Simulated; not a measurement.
**ZrS: one change and its effect**

System: ZrS (Fm-3m, 4 atoms in the cell).
Method of run 1: DFT PBE, scalar-relativistic, plane waves, PAW, no spin polarisation.

The structure derives from an entry of the Crystallography Open Database. Text and figures count atoms from 1; the logs count them from 0 in places.

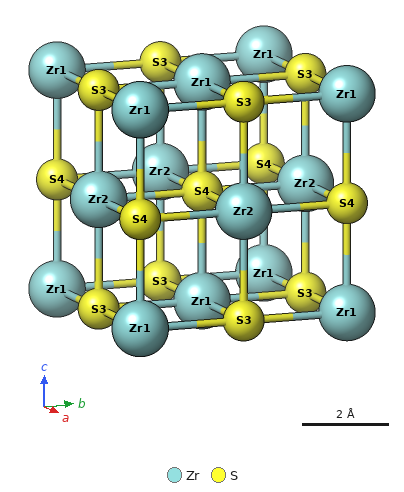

The structure as given in the input (ball-and-stick view of the cell 2 times as large as that of the calculation, set on its symmetry axes, seen slightly off an axis; atoms are numbered from 1 in the order of the input). Near neighbours in the crystal (not all of them lie inside the picture): Zr has 6 S at 2.61 Å; S has 6 Zr at 2.61 Å.

The input, run 1:
```yaml
crystal:
  lattice:
    - [2.6142601, 2.6142601, 0.0]
    - [-2.6142601, 2.6142601, 0.0]
    - [0.0, 0.0, 5.2285201999]
  atoms:
    - { symbol: Zr, position: [0.0, 0.0, 0.0] }
    - { symbol: Zr, position: [0.5, 0.5, 0.5] }
    - { symbol: S, position: [0.5, 0.5, 0.0] }
    - { symbol: S, position: [0.0, 0.0, 0.5] }
basis:
  ecutwfc: 420
kpoints:
  mp_grid: { grid: [12, 12, 8] }
hamiltonian:
  xc: pbe
scf:
  occupations: { method: gaussian, width: 0.1 }
output:
  forces: true
  stress: true
  eigenvalues: true
```

Command:
```bash
dft run input.yaml --threads 1 --pin off --max-ram 1331MiB --backend cpu --events-out ev --progress --plain --runs-dir out
```

Hardware: 1 thread of an x86-64 CPU, shared host.

Output, shortened to warnings, some set-up lines, iterations and results (run 1):
```
Basis set: ecut = 420 eV, 1417 PW (Γ), exchange–correlation on 50×50×72 points (8 copies of the dense FFT grid, shifted against one another)
Symmetry: 32 space group operations
k-points: 140 of 1152
Initial density: superposition of atomic densities (neutral atoms: chi_scale 0, normalization atom), corrected by the library's trained network
[...]
SCF iter   1: F=—  HF=-10177.375703 eV  |F-HF|=—  |Δ(HF+E_count)|=         —  Δρ=1.77e-3  dr2=1.63e-3  ethr=1.77e-3  ⟨swp⟩=5.2  Hψ=29625  notcnv=0
SCF iter   2: F=—  HF=-10177.372427 eV  |F-HF|=—  |Δ(HF+E_count)|=   3.28e-3  Δρ=1.03e-3  dr2=6.31e-4  ethr=4.53e-6  ⟨swp⟩=2.0  Hψ=6671  notcnv=0
SCF iter   3: F=—  HF=-10177.372599 eV  |F-HF|=—  |Δ(HF+E_count)|=   1.73e-4  Δρ=1.27e-4  dr2=1.14e-5  ethr=1.75e-6  ⟨swp⟩=3.0  Hψ=6075  notcnv=0
SCF iter   4: F=—  HF=-10177.372679 eV  |F-HF|=—  |Δ(HF+E_count)|=   7.92e-5  Δρ=3.92e-5  dr2=1.12e-6  ethr=3.16e-8  ⟨swp⟩=2.1  Hψ=4453  notcnv=0
SCF iter   5: F=-10177.372679 eV  HF=-10177.372679 eV  |F-HF|=2.52e-8  |Δ(HF+E_count)|=   2.66e-7  Δρ=9.46e-6  dr2=4.64e-8  ethr=3.10e-9  ⟨swp⟩=2.0  Hψ=4790  notcnv=0
SCF iter   6: F=-10177.372679 eV  HF=-10177.372679 eV  |F-HF|=1.13e-9  |Δ(HF+E_count)|=   2.84e-8  Δρ=1.52e-6  dr2=1.04e-9  ethr=1.29e-10  ⟨swp⟩=4.7  Hψ=13504  notcnv=0
SCF 1 converged in 6 iterations: F = -10177.372679 eV  dr2 = 1.04e-9
SCF converged after 6 iterations
Free energy (F): -10177.372679 eV
Harris-Foulkes:  -10177.372679 eV  (|F-HF|=1.13e-9)
Internal energy: -10177.358068 eV  (E = F + TS)
E sigma→0 (E₀):  -10177.365373 eV
Entropy (-TS):   -0.014611 eV (-3.653 meV/atom)
Fermi energy:    14.826272 eV
--- Per-component energies (eV) ---
  E_band       = -138.198212
  E_kinetic    = 890.014358
  E_local      = -1383.739652  (includes V_loc(G=0)·N_el)
  E_nonlocal   = 215.477743
  E_hartree    = 437.008916
  E_xc         = -522.253268
  E_vxc        = -563.406462  (∫ρ·V_xc dr)
  E_paw        = -7108.839968  (= ΣΔE_a)
  E_vpaw       = -170.562125  (= ΣTr[D̂ρ^β])
  E_aug_tail   = 0.000054  (compensation charges beyond the density's cutoff)
  E_ewald      = -2705.026251
  E_smearing   = -0.014611  (= −TS)
  E_closure    = -0.000000  (closes the sum)
  Σ components = -10177.372679   (vs F -10177.372679, Δ=0.00e0)
--- Forces (eV/Å), atoms counted from 1 ---
  atom   1  Zr    -0.00000000     0.00000000     0.00000000
  atom   2  Zr    -0.00000000     0.00000000    -0.00000000
  atom   3  S     -0.00000000     0.00000000     0.00000000
  atom   4  S      0.00000000     0.00000000     0.00000000
  max |Σ_I F_I| component: 3.80e-30 eV/Å
--- Stress (GPa, compression-positive) ---
        0.087314       0.000000       0.000000
        0.000000       0.087314       0.000000
        0.000000       0.000000      -0.373140
  P = ⅓ Tr σ = -0.0662 GPa (-0.662 kbar)
```

Run 2 used a changed input.

The two runs side by side:

| quantity | run 1 | run 2 |
| --- | --- | --- |
| outcome | converged | converged |
| free energy per atom (eV) | −2544.3432 | −2544.3418 |
| energy per atom, smearing taken to zero (eV) | −2544.3413 | −2544.3400 |
| gap on the mesh (eV) | 0.00 | 0.00 |
| pressure (GPa) | −0.07 | 1.34 |
| volume per atom (Å³) | 17.87 | 17.69 |
| largest force (eV/Å) | 0.000 | 0.000 |
| SCF iterations | 6 | 6 |
| irreducible k-points | 140 | 140 |
| plane waves at Γ | 1417 | 1401 |
| wall time (shared host) | 15 s | 16 s |

Which change of the input explains these differences?

The change (lines with − go, lines with + come):
```diff
-    - [0.0, 0.0, 5.2285201999]
+    - [0.0, 0.0, 5.1762349979]
```

With the same functional and potentials, run 2 lies 1.3 meV per atom higher. The pressure goes from −0.07 to 1.34 GPa. The volume per atom goes from 17.87 to 17.69 Å³. The number of SCF iterations is the same. The plane waves at Γ go from 1417 to 1401.

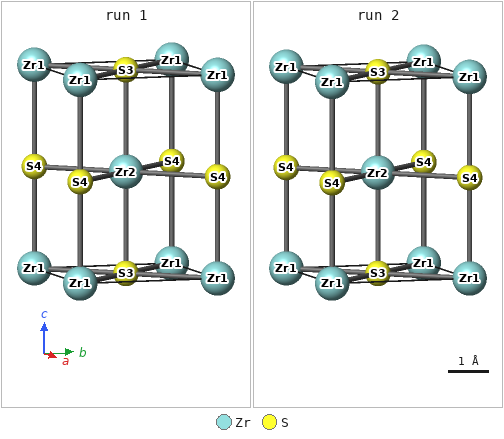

The two input geometries at one scale (ball-and-stick view of the cell of the calculation, seen slightly off an axis). No atom moves by more than 0.005 Å relative to the cell. The volume changes by −1.0 %, with a = b stay at 3.697 Å, c 5.229 → 5.176 Å (−1.0 %). Among the contacts that change: Zr1–S4 2.614 → 2.588 Å.

Output, shortened to warnings, some set-up lines, iterations and results (run 2):
```
Basis set: ecut = 420 eV, 1401 PW (Γ), exchange–correlation on 50×50×72 points (8 copies of the dense FFT grid, shifted against one another)
Symmetry: 32 space group operations
k-points: 140 of 1152
Initial density: superposition of atomic densities (neutral atoms: chi_scale 0, normalization atom), corrected by the library's trained network
[...]
SCF iter   1: F=—  HF=-10177.370685 eV  |F-HF|=—  |Δ(HF+E_count)|=         —  Δρ=1.77e-3  dr2=1.66e-3  ethr=1.77e-3  ⟨swp⟩=5.2  Hψ=29721  notcnv=0
SCF iter   2: F=—  HF=-10177.367117 eV  |F-HF|=—  |Δ(HF+E_count)|=   3.57e-3  Δρ=1.03e-3  dr2=6.53e-4  ethr=4.62e-6  ⟨swp⟩=2.0  Hψ=6673  notcnv=0
SCF iter   3: F=—  HF=-10177.367275 eV  |F-HF|=—  |Δ(HF+E_count)|=   1.59e-4  Δρ=1.33e-4  dr2=1.26e-5  ethr=1.81e-6  ⟨swp⟩=2.8  Hψ=5883  notcnv=0
SCF iter   4: F=—  HF=-10177.367364 eV  |F-HF|=—  |Δ(HF+E_count)|=   8.84e-5  Δρ=4.96e-5  dr2=1.86e-6  ethr=3.50e-8  ⟨swp⟩=2.5  Hψ=4921  notcnv=0
SCF iter   5: F=-10177.367364 eV  HF=-10177.367364 eV  |F-HF|=2.69e-8  |Δ(HF+E_count)|=   3.25e-7  Δρ=9.65e-6  dr2=5.12e-8  ethr=5.17e-9  ⟨swp⟩=2.7  Hψ=4897  notcnv=0
SCF iter   6: F=-10177.367364 eV  HF=-10177.367364 eV  |F-HF|=1.30e-9  |Δ(HF+E_count)|=   3.07e-8  Δρ=1.65e-6  dr2=1.20e-9  ethr=1.42e-10  ⟨swp⟩=4.9  Hψ=13360  notcnv=0
SCF 1 converged in 6 iterations: F = -10177.367364 eV  dr2 = 1.20e-9
SCF converged after 6 iterations
Free energy (F): -10177.367364 eV
Harris-Foulkes:  -10177.367364 eV  (|F-HF|=1.30e-9)
Internal energy: -10177.353017 eV  (E = F + TS)
E sigma→0 (E₀):  -10177.360191 eV
Entropy (-TS):   -0.014347 eV (-3.587 meV/atom)
Fermi energy:    14.989579 eV
--- Per-component energies (eV) ---
  E_band       = -132.456064
  E_kinetic    = 891.200936
  E_local      = -1372.323810  (includes V_loc(G=0)·N_el)
  E_nonlocal   = 215.476354
  E_hartree    = 433.896976
  E_xc         = -522.697125
  E_vxc        = -564.002997  (∫ρ·V_xc dr)
  E_paw        = -7108.880618  (= ΣΔE_a)
  E_vpaw       = -170.600424  (= ΣTr[D̂ρ^β])
  E_aug_tail   = 0.000054  (compensation charges beyond the density's cutoff)
  E_ewald      = -2714.025784
  E_smearing   = -0.014347  (= −TS)
  E_closure    = 0.000000  (closes the sum)
  Σ components = -10177.367364   (vs F -10177.367364, Δ=0.00e0)
--- Forces (eV/Å), atoms counted from 1 ---
  atom   1  Zr     0.00000000    -0.00000000     0.00000000
  atom   2  Zr     0.00000000    -0.00000000    -0.00000000
  atom   3  S      0.00000000    -0.00000000    -0.00000000
  atom   4  S      0.00000000    -0.00000000    -0.00000000
  max |Σ_I F_I| component: 3.49e-29 eV/Å
--- Stress (GPa, compression-positive) ---
        0.570031      -0.000000       0.000000
       -0.000000       0.570031       0.000000
        0.000000       0.000000       2.866957
  P = ⅓ Tr σ = 1.3357 GPa (13.357 kbar)
```
